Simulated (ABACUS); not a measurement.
## Sm: 7 runs along one coordinate

System: Sm (I4/mmm, 1 atom in the cell).
Method: Kohn-Sham DFT of a periodic cell, PBE, PseudoDojo NC SR 0.4.1 PBE standard, lanthanides 3+ (f in core), spin-polarised (ABACUS 3.10.1).

The 7 runs differ only in the geometry, by an even scaling of the cell at fixed fractional positions. The structure derives from a Materials Project entry.

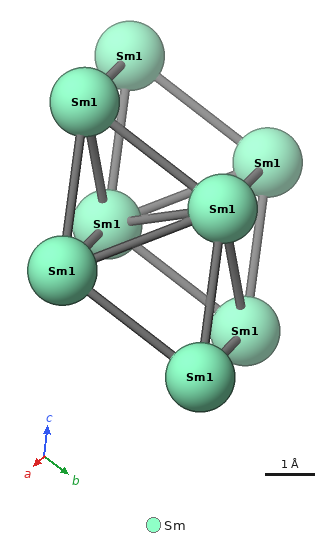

Figure 1. The structure of run 4 (ball-and-stick view of the cell of the calculation, seen slightly off an axis; atoms are numbered from 1 in the order of the input).

## The input of run 4
```
INPUT_PARAMETERS
suffix              Sm
calculation         scf
basis_type          pw
pseudo_dir          ./
symmetry            1
dft_functional      pbe
ecutwfc             50
pseudo_rcut         10
nspin               2
nbands              10
ks_solver           dav
smearing_method     fd
smearing_sigma      0.00367493
scf_thr             1e-08
scf_nmax            100
mixing_type         broyden
mixing_beta         0.4
cal_force           1
cal_stress          1
kpar                4
```

## File STRU of run 4
```
ATOMIC_SPECIES
Sm 150.3600 Sm.upf

LATTICE_CONSTANT
1.8897261246

LATTICE_VECTORS
-1.8173030691 1.8173030691 2.5609871902
1.8173030691 -1.8173030691 2.5609871902
1.8173030691 1.8173030691 -2.5609871902

ATOMIC_POSITIONS
Direct

Sm
0.0
1
0.0000000000 0.0000000000 0.0000000000 1 1 1 mag 0
```

## File KPT of run 4
```
K_POINTS
0
Gamma
10 10 10 0 0 0
```

Command:
```bash
OMP_NUM_THREADS=1 mpirun -np 4 abacus > log
```

Lattice vectors (Å) and fractional positions of run 4:
```
  -1.817303    1.817303    2.560987
   1.817303   -1.817303    2.560987
   1.817303    1.817303   -2.560987
Sm  0.000000  0.000000  0.000000
```

Run 3 differs from it as follows:
```diff
--1.8173030691 1.8173030691 2.5609871902
-1.8173030691 -1.8173030691 2.5609871902
-1.8173030691 1.8173030691 -2.5609871902
+-1.8051060367 1.8051060367 2.5437988388
+1.8051060367 -1.8051060367 2.5437988388
+1.8051060367 1.8051060367 -2.5437988388
```

## Results, with one run withheld

| run | volume per atom (Å³) | free energy per atom, from the lowest run given (meV) | pressure (GPa) |
| --- | --- | --- | --- |
| 1 | 31.802 | 7.56 | 1.89 |
| 2 | 32.478 | 1.49 | 0.99 |
| 3 | 33.155 | ? | ? |
| 4 | 33.832 | 0.00 | −0.59 |
| 5 | 34.508 | 3.97 | −1.28 |
| 6 | 35.185 | 10.73 | −1.91 |
| 7 | 35.861 | 20.05 | −2.49 |

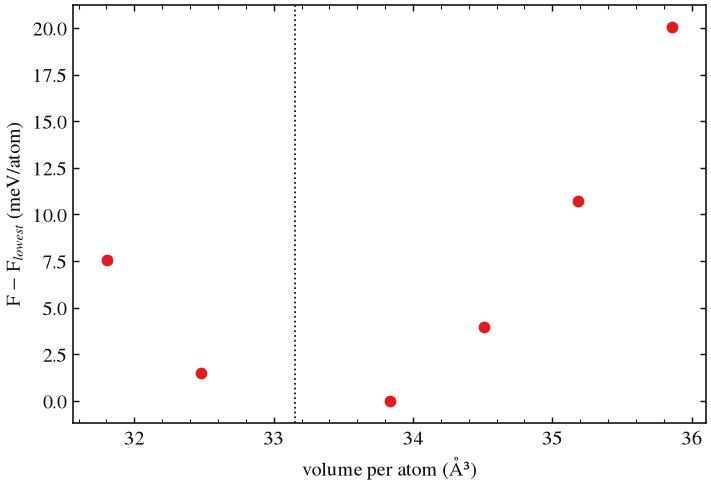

Figure 2. Free energy per atom of the runs given; the dotted line marks run 3.

Fit the runs given and predict run 3.

A cubic polynomial in V^(−2/3) (the Birch–Murnaghan form), fitted to the 6 runs given, misses them by at most 0.01 meV per atom. With x = V^(−2/3) − 0.09548 Å⁻², it reads F = 0.24078 − 2184.8 x + 9.6544e+05 x² − 2.9138e+06 x³ (meV per atom). At run 3 it gives −0.93 meV per atom, and the run itself gives −0.93. The slope of the fit gives a pressure −dF/dV of 0.17 GPa there, and the run prints 0.16 GPa. The fit has its minimum at 33.298 Å³ per atom, where V d²F/dV² gives 38.1 GPa. Cell shape and fractional positions are held, so this is the stiffness under even scaling; the relaxed bulk modulus wasn't computed.

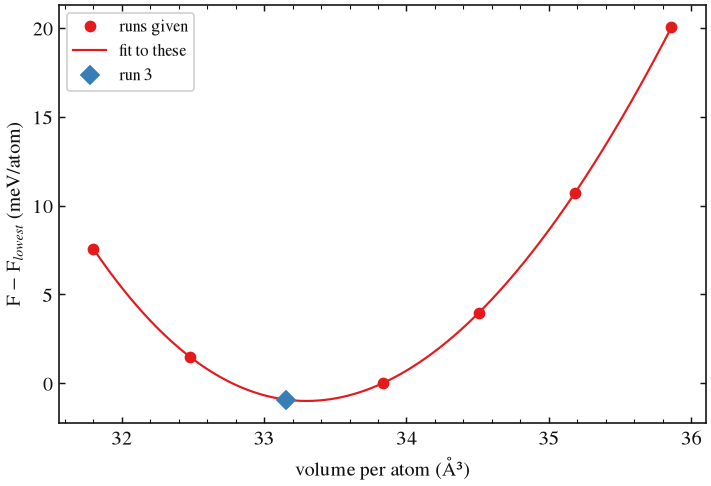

Figure 3. The fit and the withheld run.

## Some lines of the output (run 3)
```
[...]
                             Volume (A^3) = 33.1549
 E_Fermi        0.7970614918         10.8445779444
 E_Fermi        0.7941484557         10.8049440555
 E_Fermi        0.7933357168         10.7938861752
 E_Fermi        0.7920483636         10.7763708370
 E_Fermi        0.7920358680         10.7762008249
 E_Fermi        0.7920534074         10.7764394609
 E_Fermi        0.7920386686         10.7762389298
 E_KS(sigma->0) -80.1340856176       -1090.2801684191
 E_Fermi        0.7920392107         10.7762463047
 final etot is -1090.2845096 eV
 EFERMI = 10.776246305 eV
 TOTAL-PRESSURE: 1.616376 KBAR
 !FINAL_ETOT_IS -1090.2845096013516013 eV
```

Notes: Points of doubt noted for this run: f electrons in core.

Run times: 7 timed runs behind this (PBE equation of state) needed 5 to 5.4 s of wall time each (median 5.2 s), on 4 MPI ranks of Intel Xeon 6975P-C (Granite Rapids). The hosts were shared with other jobs.
